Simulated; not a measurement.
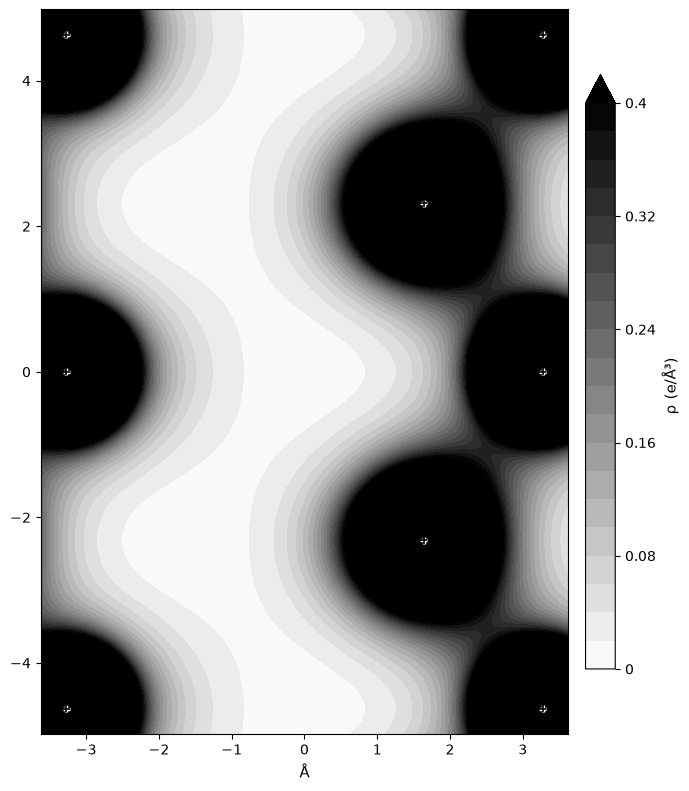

The valence pseudo-density on a plane through atoms (crosses mark nuclei in the plane).

These are results of DFT PBE+D3(BJ), scalar-relativistic, plane waves, PAW, not measurements.

Candidates:
A. InSb, a = 6.55 Å, b = 6.55 Å, c = 6.55 Å, α = 90.00°, β = 90.00°, γ = 90.00°. Space group F-43m.
B. C, a = 2.46 Å, b = 2.46 Å, c = 20.80 Å, α = 90.00°, β = 90.00°, γ = 120.00°. Space group R-3m.
C. Mo$_{2}$N (slab), a = 2.66 Å, b = 2.66 Å, c = 30.00 Å, α = 90.00°, β = 90.00°, γ = 120.00°. Changed on purpose from its base cell (biaxial strain -0.040, atoms relaxed); computed without spin polarisation.

Q: Which candidate gave the map?

A: Candidate A: InSb on the (011) plane of the conventional cell, which holds In and Sb. In–Sb (2.83 Å): ρ is about 0.35 e/Å³ halfway.

Timing: of two of the runs behind this (inputs of 2 to 3 atoms), the shorter needed 9.5 s of wall time and the longer 22 s, on 2 to 4 threads of Arm Neoverse V1 or Arm Neoverse V2. The hosts were shared with other jobs. The program was a development build.
